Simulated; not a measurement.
**Run report: SiC, single-point calculation (part 2 of 2)**

Continued. System: SiC (slab, 8 atoms in the cell). Method: DFT, PBEsol, plane waves, PAW, spin-polarised; cutoff 420 eV, 9×9×1 k-mesh, Gaussian smearing of 0.05 eV, collinear spins. The structure derives from an entry of the Crystallography Open Database. Some settings of this run were made unusual or wrong on purpose.

Geometry of the input (Å; fractional positions):
```
3.0806  0.0000  0.0000
0.0000  3.0806  0.0000
0.0000  0.0000  24.6241
C  0.0000  0.5000  0.3452
Si 0.5000  0.5000  0.3894
C  0.5000  0.0000  0.4337
Si 0.0000  0.0000  0.4779
C  0.0000  0.5000  0.5223
Si 0.5000  0.5000  0.5664
C  0.5000  0.0000  0.6104
Si 0.0000  0.0000  0.6554
```

**Log, continued**
```
SCF iter   1: F=—  HF=-3474.772364 eV  |F-HF|=—  |Δ(HF+E_count)|=         —  Δρ=4.45e-2 (↑4.20e-2 ↓4.45e-2)  dr2=5.86e1  dr2_m=6.03e-2  M=1.000 μB ∫|m|=1.001 μB  β_m=1.00  ethr=3.10e-3  p=-0.000 e·Å  D=-1.57e-8 V/Å  ΔV_dip=0.00 eV  dr2_dipole=2.14e1  V_vac-E_F(+/−)=7.81/7.81 eV  ⟨swp⟩=9.8  Hψ=8779  notcnv=0  defer=11
efield: sawtooth ramp at fractional position 0.9803 (placed from the atoms, in the widest stretch of the axis that holds none; the zero of the levels goes with the place), width 0.0400; the density the first Hamiltonian is built on has a dipole p = -0.000 e·Å; the dipole correction subtracts the counter field D = -1.57e-8 V/Å, which shifts the + side's vacuum level by +0.00 eV against the − side's; the planar-averaged density in the ramp window peaks in size at 4.3e-8 e/Å³
preconditioner: auto → LDOS  [metal: Δε(μ)=0.005 eV  Ē_g=11.601 eV  σ=0.050 eV  W_gap=0.05  n_scr=14 (ndim 8)  ℏωp=13.7 eV  f_vac=0.534  D(μ)=4.24/eV (n_scr^D=14)]
spin=Collinear: LDOS preconditioning applied to the charge; magnetization (m = ρ↑ − ρ↓) channel mixes plain (no charge-response kernel on spin).
SCF iter   2: F=—  HF=-3471.065720 eV  |F-HF|=—  |Δ(HF+E_count)|=         —  Δρ=2.66e-2 (↑2.66e-2 ↓2.62e-2)  dr2=2.83e1  dr2_m=3.81e-3  M=0.735 μB ∫|m|=0.743 μB  β_m=0.30  ethr=3.10e-3  p=0.007 e·Å  D=5.42e-3 V/Å  ΔV_dip=-0.13 eV  dr2_dipole=1.14e1  V_vac-E_F(+/−)=8.06/8.19 eV  ⟨swp⟩=3.1  Hψ=2877  notcnv=0  defer=189
Mixer restart at iter 2: flushing history
SCF iter   3: F=—  HF=-3469.760343 eV  |F-HF|=—  |Δ(HF+E_count)|=    1.31e0  Δρ=1.80e-2 (↑1.80e-2 ↓1.71e-2)  dr2=1.23e1  dr2_m=1.27e-2  M=0.534 μB ∫|m|=0.541 μB  β_m=0.30  ethr=3.10e-3  p=0.019 e·Å  D=1.50e-2 V/Å  ΔV_dip=-0.37 eV  dr2_dipole=4.46e0  V_vac-E_F(+/−)=7.73/8.11 eV  ⟨swp⟩=2.1  Hψ=2102  notcnv=0  defer=191  κ⁻¹=1.0e0(r=1)
SCF iter   4: F=—  HF=-3468.832953 eV  |F-HF|=—  |Δ(HF+E_count)|=   9.27e-1  Δρ=9.53e-3 (↑9.53e-3 ↓9.19e-3)  dr2=2.59e0  dr2_m=2.49e-2  M=0.429 μB ∫|m|=0.438 μB  β_m=0.30  ethr=3.10e-3  p=0.040 e·Å  D=3.13e-2 V/Å  ΔV_dip=-0.77 eV  dr2_dipole=4.26e-1  V_vac-E_F(+/−)=6.98/7.75 eV  ⟨swp⟩=3.1  Hψ=2602  notcnv=0  defer=185  κ⁻¹=5.8e-3(r=2)
SCF iter   5: F=—  HF=-3468.516201 eV  |F-HF|=—  |Δ(HF+E_count)|=   3.17e-1  Δρ=6.78e-3 (↑6.64e-3 ↓6.78e-3)  dr2=5.57e-1  dr2_m=2.39e-2  M=0.409 μB ∫|m|=0.426 μB  β_m=0.30  ethr=3.10e-3  p=0.066 e·Å  D=5.10e-2 V/Å  ΔV_dip=-1.25 eV  dr2_dipole=8.91e-3  V_vac-E_F(+/−)=6.02/7.28 eV  ⟨swp⟩=3.8  Hψ=2267  notcnv=0  defer=176  κ⁻¹=2.1e-3(r=3)
SCF iter   6: F=—  HF=-3468.426053 eV  |F-HF|=—  |Δ(HF+E_count)|=   9.01e-2  Δρ=3.97e-3 (↑3.89e-3 ↓3.97e-3)  dr2=5.12e-2  dr2_m=2.14e-2  M=0.465 μB ∫|m|=0.479 μB  β_m=0.30  ethr=1.74e-3  p=0.084 e·Å  D=6.49e-2 V/Å  ΔV_dip=-1.60 eV  dr2_dipole=1.96e-4  V_vac-E_F(+/−)=5.62/7.22 eV  ⟨swp⟩=3.9  Hψ=2476  notcnv=0  defer=170  κ⁻¹=4.7e-4(r=4)
SCF iter   7: F=—  HF=-3468.438090 eV  |F-HF|=—  |Δ(HF+E_count)|=   1.20e-2  Δρ=3.77e-3 (↑3.44e-3 ↓3.77e-3)  dr2=1.55e-2  dr2_m=2.51e-2  M=0.555 μB ∫|m|=0.567 μB  β_m=0.30  ethr=1.60e-4  p=0.084 e·Å  D=6.47e-2 V/Å  ΔV_dip=-1.59 eV  dr2_dipole=9.31e-4  V_vac-E_F(+/−)=5.66/7.25 eV  ⟨swp⟩=3.0  Hψ=2100  notcnv=0  defer=171  κ⁻¹=4.2e-4(r=5)
SCF iter   8: F=—  HF=-3468.455517 eV  |F-HF|=—  |Δ(HF+E_count)|=   1.74e-2  Δρ=3.80e-3 (↑3.30e-3 ↓3.80e-3)  dr2=7.09e-3  dr2_m=2.66e-2  M=0.629 μB ∫|m|=0.641 μB  β_m=0.30  ethr=4.85e-5  p=0.082 e·Å  D=6.37e-2 V/Å  ΔV_dip=-1.57 eV  dr2_dipole=3.05e-3  V_vac-E_F(+/−)=5.64/7.21 eV  ⟨swp⟩=2.9  Hψ=2031  notcnv=0  defer=171  κ⁻¹=1.3e-5(r=6)
SCF iter   9: F=—  HF=-3468.473031 eV  |F-HF|=—  |Δ(HF+E_count)|=   1.75e-2  Δρ=3.36e-3 (↑2.84e-3 ↓3.36e-3)  dr2=9.67e-3  dr2_m=2.04e-2  M=0.651 μB ∫|m|=0.665 μB  β_m=0.30  ethr=2.21e-5  p=0.080 e·Å  D=6.20e-2 V/Å  ΔV_dip=-1.53 eV  dr2_dipole=4.56e-3  V_vac-E_F(+/−)=5.62/7.14 eV  ⟨swp⟩=2.2  Hψ=1701  notcnv=0  defer=171  κ⁻¹=4.4e-6(r=7)
SCF iter  10: F=—  HF=-3468.486978 eV  |F-HF|=—  |Δ(HF+E_count)|=   1.39e-2  Δρ=3.49e-3 (↑2.63e-3 ↓3.49e-3)  dr2=1.57e-2  dr2_m=1.97e-2  M=0.706 μB ∫|m|=0.720 μB  β_m=0.30  ethr=2.21e-5  p=0.081 e·Å  D=6.27e-2 V/Å  ΔV_dip=-1.54 eV  dr2_dipole=7.24e-3  V_vac-E_F(+/−)=5.58/7.12 eV  ⟨swp⟩=2.0  Hψ=1462  notcnv=0  defer=170  κ⁻¹=4.3e-6(r=8)
SCF iter  11: F=—  HF=-3468.500264 eV  |F-HF|=—  |Δ(HF+E_count)|=   1.33e-2  Δρ=3.53e-3 (↑2.43e-3 ↓3.53e-3)  dr2=2.09e-2  dr2_m=1.82e-2  M=0.758 μB ∫|m|=0.772 μB  β_m=0.30  ethr=2.21e-5  p=0.081 e·Å  D=6.26e-2 V/Å  ΔV_dip=-1.54 eV  dr2_dipole=8.81e-3  V_vac-E_F(+/−)=5.56/7.10 eV  ⟨swp⟩=2.0  Hψ=1427  notcnv=0  defer=170  κ⁻¹=1.4e-6(r=8)
SCF iter  12: F=—  HF=-3468.511519 eV  |F-HF|=—  |Δ(HF+E_count)|=   1.13e-2  Δρ=3.41e-3 (↑2.40e-3 ↓3.41e-3)  dr2=1.66e-2  dr2_m=1.64e-2  M=0.812 μB ∫|m|=0.825 μB  β_m=0.30  ethr=2.21e-5  p=0.077 e·Å  D=5.94e-2 V/Å  ΔV_dip=-1.46 eV  dr2_dipole=4.86e-3  V_vac-E_F(+/−)=5.60/7.06 eV  ⟨swp⟩=2.0  Hψ=1386  notcnv=0  defer=170  κ⁻¹=1.2e-6(r=8)
SCF iter  13: F=—  HF=-3468.520832 eV  |F-HF|=—  |Δ(HF+E_count)|=   9.31e-3  Δρ=3.13e-3 (↑2.21e-3 ↓3.13e-3)  dr2=1.78e-2  dr2_m=1.38e-2  M=0.857 μB ∫|m|=0.872 μB  β_m=0.30  ethr=2.21e-5  p=0.075 e·Å  D=5.80e-2 V/Å  ΔV_dip=-1.43 eV  dr2_dipole=6.54e-3  V_vac-E_F(+/−)=5.59/7.02 eV  ⟨swp⟩=1.9  Hψ=1333  notcnv=0  defer=170  κ⁻¹=3.5e-6(r=8)
SCF iter  14: F=—  HF=-3468.529409 eV  |F-HF|=—  |Δ(HF+E_count)|=   8.58e-3  Δρ=2.91e-3 (↑1.92e-3 ↓2.91e-3)  dr2=2.31e-2  dr2_m=1.07e-2  M=0.885 μB ∫|m|=0.903 μB  β_m=0.30  ethr=2.21e-5  p=0.074 e·Å  D=5.72e-2 V/Å  ΔV_dip=-1.41 eV  dr2_dipole=8.82e-3  V_vac-E_F(+/−)=5.58/6.99 eV  ⟨swp⟩=1.6  Hψ=1167  notcnv=0  defer=169  κ⁻¹=1.5e-4(r=8)
SCF iter  15: F=—  HF=-3468.536746 eV  |F-HF|=—  |Δ(HF+E_count)|=   7.34e-3  Δρ=2.67e-3 (↑1.50e-3 ↓2.67e-3)  dr2=3.64e-2  dr2_m=7.19e-3  M=0.891 μB ∫|m|=0.915 μB  β_m=1.20  ethr=2.21e-5  p=0.075 e·Å  D=5.82e-2 V/Å  ΔV_dip=-1.43 eV  dr2_dipole=1.59e-2  V_vac-E_F(+/−)=5.53/6.96 eV  ⟨swp⟩=1.3  Hψ=1166  notcnv=0  defer=169
Mixer restart at iter 15: flushing history
spin-set hold released at iteration 15 (site moments' squared step at or under half its running peak, from the soft ceiling on): the magnetisation degrees of freedom join the quasi-Newton model from the next iteration; the mixer history was flushed
SCF iter  16: F=—  HF=-3468.546748 eV  |F-HF|=—  |Δ(HF+E_count)|=   1.00e-2  Δρ=1.54e-3 (↑8.17e-4 ↓1.54e-3)  dr2=7.63e-2  dr2_m=4.37e-4  M=0.910 μB ∫|m|=0.944 μB  β_m=0.42  ethr=2.21e-5  p=0.070 e·Å  D=5.45e-2 V/Å  ΔV_dip=-1.34 eV  dr2_dipole=4.02e-2  V_vac-E_F(+/−)=5.48/6.82 eV  ⟨swp⟩=2.1  Hψ=1915  notcnv=0  defer=169
density mixer auto → msr1: a metal under ldos (density of states about μ 0.71 of a free-electron gas's, 14 screened modes)
SCF iter  17: F=—  HF=-3468.542691 eV  |F-HF|=—  |Δ(HF+E_count)|=   4.06e-3  Δρ=1.41e-3 (↑5.39e-4 ↓1.41e-3)  dr2=3.71e-2  dr2_m=1.40e-3  M=0.897 μB ∫|m|=0.930 μB  β_m=0.71  ethr=2.21e-5  p=0.069 e·Å  D=5.34e-2 V/Å  ΔV_dip=-1.32 eV  dr2_dipole=2.04e-2  V_vac-E_F(+/−)=5.50/6.82 eV  ⟨swp⟩=1.5  Hψ=1570  notcnv=0  defer=171
SCF iter  18: F=—  HF=-3468.541279 eV  |F-HF|=—  |Δ(HF+E_count)|=   1.41e-3  Δρ=7.45e-4 (↑3.94e-4 ↓7.45e-4)  dr2=1.14e-2  dr2_m=5.90e-4  M=0.889 μB ∫|m|=0.927 μB  β_m=0.80  ethr=2.21e-5  p=0.060 e·Å  D=4.66e-2 V/Å  ΔV_dip=-1.15 eV  dr2_dipole=6.60e-3  V_vac-E_F(+/−)=5.56/6.70 eV  ⟨swp⟩=1.8  Hψ=1340  notcnv=0  defer=171
SCF iter  19: F=—  HF=-3468.540925 eV  |F-HF|=—  |Δ(HF+E_count)|=   3.54e-4  Δρ=2.16e-4 (↑1.89e-4 ↓2.16e-4)  dr2=1.05e-3  dr2_m=3.06e-5  M=0.889 μB ∫|m|=0.922 μB  β_m=0.73  ethr=2.21e-5  p=0.046 e·Å  D=3.58e-2 V/Å  ΔV_dip=-0.88 eV  dr2_dipole=1.04e-4  V_vac-E_F(+/−)=5.72/6.61 eV  ⟨swp⟩=2.6  Hψ=1812  notcnv=0  defer=173
SCF iter  20: F=—  HF=-3468.540950 eV  |F-HF|=—  |Δ(HF+E_count)|=   2.52e-5  Δρ=1.30e-4 (↑1.30e-4 ↓1.25e-4)  dr2=7.43e-4  dr2_m=3.29e-6  M=0.889 μB ∫|m|=0.924 μB  β_m=0.56  ethr=3.27e-6  p=0.050 e·Å  D=3.85e-2 V/Å  ΔV_dip=-0.95 eV  dr2_dipole=1.14e-4  V_vac-E_F(+/−)=5.65/6.59 eV  ⟨swp⟩=2.5  Hψ=2097  notcnv=0  defer=173
SCF iter  21: F=—  HF=-3468.540829 eV  |F-HF|=—  |Δ(HF+E_count)|=   1.21e-4  Δρ=5.35e-5 (↑5.11e-5 ↓5.35e-5)  dr2=5.23e-5  dr2_m=1.35e-6  M=0.889 μB ∫|m|=0.924 μB  β_m=0.65  ethr=2.32e-6  p=0.048 e·Å  D=3.75e-2 V/Å  ΔV_dip=-0.92 eV  dr2_dipole=1.29e-5  V_vac-E_F(+/−)=5.67/6.59 eV  ⟨swp⟩=2.1  Hψ=1317  notcnv=0  defer=173
SCF iter  22: F=—  HF=-3468.540845 eV  |F-HF|=—  |Δ(HF+E_count)|=   1.55e-5  Δρ=2.38e-5 (↑1.92e-5 ↓2.38e-5)  dr2=1.16e-5  dr2_m=4.14e-7  M=0.889 μB ∫|m|=0.923 μB  β_m=0.61  ethr=1.63e-7  p=0.048 e·Å  D=3.73e-2 V/Å  ΔV_dip=-0.92 eV  dr2_dipole=5.02e-6  V_vac-E_F(+/−)=5.67/6.59 eV  ⟨swp⟩=2.3  Hψ=1919  notcnv=0  defer=174
SCF iter  23: F=—  HF=-3468.540846 eV  |F-HF|=—  |Δ(HF+E_count)|=   9.29e-7  Δρ=1.06e-5 (↑8.46e-6 ↓1.06e-5)  dr2=9.37e-7  dr2_m=8.03e-8  M=0.889 μB ∫|m|=0.923 μB  β_m=0.64  ethr=3.63e-8  p=0.048 e·Å  D=3.71e-2 V/Å  ΔV_dip=-0.91 eV  dr2_dipole=1.95e-7  V_vac-E_F(+/−)=5.68/6.59 eV  ⟨swp⟩=2.6  Hψ=1699  notcnv=0  defer=174
SCF iter  24: F=—  HF=-3468.540846 eV  |F-HF|=—  |Δ(HF+E_count)|=   7.94e-7  Δρ=3.37e-6 (↑3.18e-6 ↓3.37e-6)  dr2=1.84e-7  dr2_m=9.44e-9  M=0.889 μB ∫|m|=0.923 μB  β_m=0.58  ethr=2.93e-9  p=0.048 e·Å  D=3.70e-2 V/Å  ΔV_dip=-0.91 eV  dr2_dipole=4.86e-8  V_vac-E_F(+/−)=5.68/6.59 eV  ⟨swp⟩=2.2  Hψ=1848  notcnv=0  defer=174
SCF iter  25: F=—  HF=-3468.540846 eV  |F-HF|=—  |Δ(HF+E_count)|=   1.08e-7  Δρ=1.38e-6 (↑1.38e-6 ↓1.11e-6)  dr2=7.73e-9  dr2_m=2.38e-9  M=0.889 μB ∫|m|=0.923 μB  β_m=0.61  ethr=3.13e-10  p=0.048 e·Å  D=3.70e-2 V/Å  ΔV_dip=-0.91 eV  dr2_dipole=4.33e-10  V_vac-E_F(+/−)=5.68/6.59 eV  ⟨swp⟩=17.7  Hψ=9042  notcnv=0
iter 26 met the thresholds in force, and the SCF goes on: an eigenvalue changes by 0.78 meV, over its tolerance of 0.50 meV (output.eigenvalues, Limitations)
SCF iter  26: F=-3468.540846 eV  HF=-3468.540846 eV  |F-HF|=6.05e-9  |Δ(HF+E_count)|=   3.98e-8  Δρ=5.89e-7 (↑4.91e-7 ↓5.89e-7)  dr2=5.96e-10  dr2_m=5.48e-10  M=0.889 μB ∫|m|=0.923 μB  β_m=0.67  ethr=2.41e-11  p=0.048 e·Å  D=3.70e-2 V/Å  ΔV_dip=-0.91 eV  dr2_dipole=2.51e-11  V_vac-E_F(+/−)=5.68/6.59 eV  ⟨swp⟩=5.9  Hψ=3940  notcnv=0
SCF iter  27: F=-3468.540846 eV  HF=-3468.540846 eV  |F-HF|=4.47e-10  |Δ(HF+E_count)|=   6.46e-9  Δρ=2.93e-7 (↑2.93e-7 ↓2.31e-7)  dr2=3.25e-10  dr2_m=1.20e-10  M=0.889 μB ∫|m|=0.923 μB  ethr=1.86e-12  p=0.048 e·Å  D=3.70e-2 V/Å  ΔV_dip=-0.91 eV  dr2_dipole=8.11e-11  V_vac-E_F(+/−)=5.68/6.59 eV  ⟨swp⟩=2.3  Hψ=4002  notcnv=0
SCF 1 converged in 27 iterations: F = -3468.540846 eV  dr2 = 3.25e-10
  greatest PAW one-centre occupation: 0.717 electrons in one spin orbital (limit 2), on the C atom at site 0 (counted from 0), in its partial waves of l = 0
```

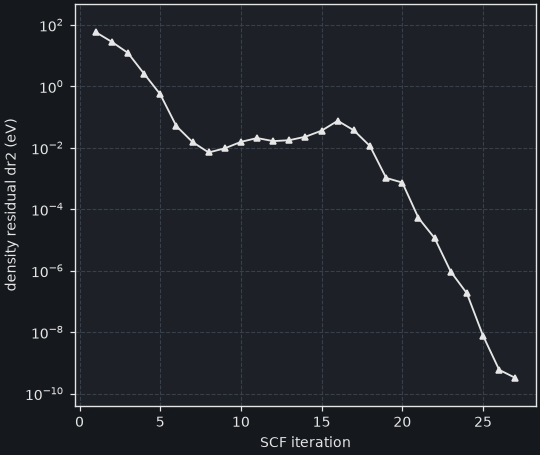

*Convergence of the self-consistent field: density residual dr2 against the SCF iteration.*

The residual comes down, with one marked jump up, by a factor of about 2, at step 16.

```
SCF converged after 27 iterations
an eigenvalue changed by more than its tolerance at an iteration that met the thresholds in force, so the SCF went on 1 time: the last check found none over its tolerance
Magnetization: 0.8889 μB (16.4444 up, 15.5556 down)
Absolute magnetization: 0.9237 μB (∫|ρ↑−ρ↓|, with the PAW one-centre terms)
Spin contamination: 0.0197 ħ² per cell (⟨S²⟩ above its minimum at these occupations)
Per-site moments (μB) at R_I (Å): [(0.4231580232445007, 0.7781758738784396), (0.017223841440979645, 0.7781758738784396), (0.05757931012584116, 0.7781758738784396), (0.006010094627177403, 0.7781758738784396), (0.00835003556291879, 0.7772305045307051), (0.0004134259055105605, 0.7768919167214503), (0.0029594900812596665, 0.7768919167214503), (-0.0014354927999935276, 0.7828979368303435)]
Free energy (F): -3468.540846 eV
Harris-Foulkes:  -3468.540846 eV  (|F-HF|=4.47e-10)
Internal energy: -3468.539386 eV  (E = F + TS)
E sigma→0 (E₀):  -3468.540116 eV
Entropy (-TS):   -0.001461 eV (-0.183 meV/atom)
Fermi energy:    -0.378049 eV
Dipole field:    D = 0.037016 V/Å  (p = 0.047804 e·Å, saw-weighted, corrected)
Work function:   Φ+ = 5.6780 eV   Φ− = 6.5895 eV
Levels:          The Fermi level and band energies are counted from a zero that moves with the ramp; work functions are not
--- Per-component energies (eV) ---
  E_band       = -204.767980
  E_kinetic    = 523.483694
  E_local      = -16953.832352  (includes V_loc(G=0)·N_el)
  E_nonlocal   = 208.766388
  E_hartree    = 8239.359991
  E_xc         = -411.028340
  E_vxc        = -426.653694  (∫ρ·V_xc dr)
  E_paw        = -2375.681125  (= ΣΔE_a)
  E_vpaw       = -35.260498  (= ΣTr[D̂ρ^β])
  E_aug_tail   = 0.000050  (compensation charges beyond the density's cutoff)
  E_efield     = 0.000885  (sawtooth field / dipole correction)
  E_vefield    = 0.008337  (∫n·V_field dr)
  E_ewald      = 7300.180778
  E_core_change = 0.210645  (= ΣΔE_core)
  E_smearing   = -0.001461  (= −TS)
  E_closure    = 0.000000  (closes the sum)
  Σ components = -3468.540846   (vs F -3468.540846, Δ=0.00e0)
--- Forces (eV/Å), atoms counted from 1 ---
  atom   1  C      0.00000000     0.00000000     2.00514375
  atom   2  Si     0.00000000     0.00000000    -2.24195308
  atom   3  C      0.00000000     0.00000000     0.33287541
  atom   4  Si     0.00000000     0.00000000    -0.00730873
  atom   5  C      0.00000000     0.00000000    -0.11604925
  atom   6  Si     0.00000000     0.00000000     0.06901533
  atom   7  C      0.00000000     0.00000000    -0.09112290
  atom   8  Si     0.00000000     0.00000000     0.04938412
  max |Σ_I F_I| component: 1.53e-5 eV/Å
--- Band table (eV; the first three rows and the last of 50) ---
  k-point 0 ↑: bands = ["-16.0792", "-14.9966", "-13.3389", "-11.3273", "-8.1487", "-5.7933", "-3.9454", "-3.9325", "-3.4612", "-3.1110", "-3.0665", "-1.9813", "-1.8159", "-1.6744", "-1.0340", "-0.9191", "0.8316", "0.9766", "2.4476", "3.6529", "3.8898", "4.7061", "5.3509", "5.5540", "5.6242"]
  k-point 1 ↑: bands = ["-15.9205", "-14.8479", "-13.2144", "-11.2797", "-8.0355", "-6.0192", "-4.6314", "-4.3237", "-3.8306", "-3.0172", "-2.9774", "-2.7017", "-1.9303", "-1.3346", "-1.0362", "-1.0181", "0.5002", "1.4968", "2.7219", "4.0234", "4.5080", "4.9472", "5.0975", "5.6350", "5.9393"]
  k-point 2 ↑: bands = ["-15.4507", "-14.4132", "-12.8733", "-11.2260", "-7.7933", "-7.0729", "-5.9554", "-5.1459", "-4.0517", "-3.4997", "-2.8520", "-2.7576", "-1.8119", "-1.6351", "-1.0706", "-0.9194", "-0.1525", "1.9409", "2.6365", "4.2141", "4.8295", "5.7710", "6.0472", "6.4265", "6.4599"]
  k-point 24 ↓: bands = ["-11.6532", "-11.3140", "-11.2688", "-9.3600", "-8.4775", "-8.1521", "-7.5573", "-7.2848", "-5.7782", "-5.4335", "-4.7857", "-4.5845", "-4.5109", "-3.9064", "-1.5846", "-1.0251", "-0.5703", "-0.1050", "1.7589", "2.8631", "4.0946", "4.4250", "5.0628", "5.5097", "5.9109"]
```

**What the run reported**

| quantity | value |
| --- | --- |
| outcome | converged |
| electrons treated | 32 |
| free energy | −3468.5408 eV |
| Fermi energy | −0.378 eV |
| gap on the k-point mesh | none (metallic) |
| net moment of the cell | 0.89 μB |
| integrated absolute moment | 0.92 μB |
| largest force (length of the vector) | 2.242 eV/Å |
| wall time | 17 s (CPU time 33 s) |
| peak memory | 0.6 GiB |

**Notes**

This input holds a deliberate fault: a spin that needn't suit the system (`magnetization`). The run converged; whether the setting changed the result can't be told without a sound run beside it.
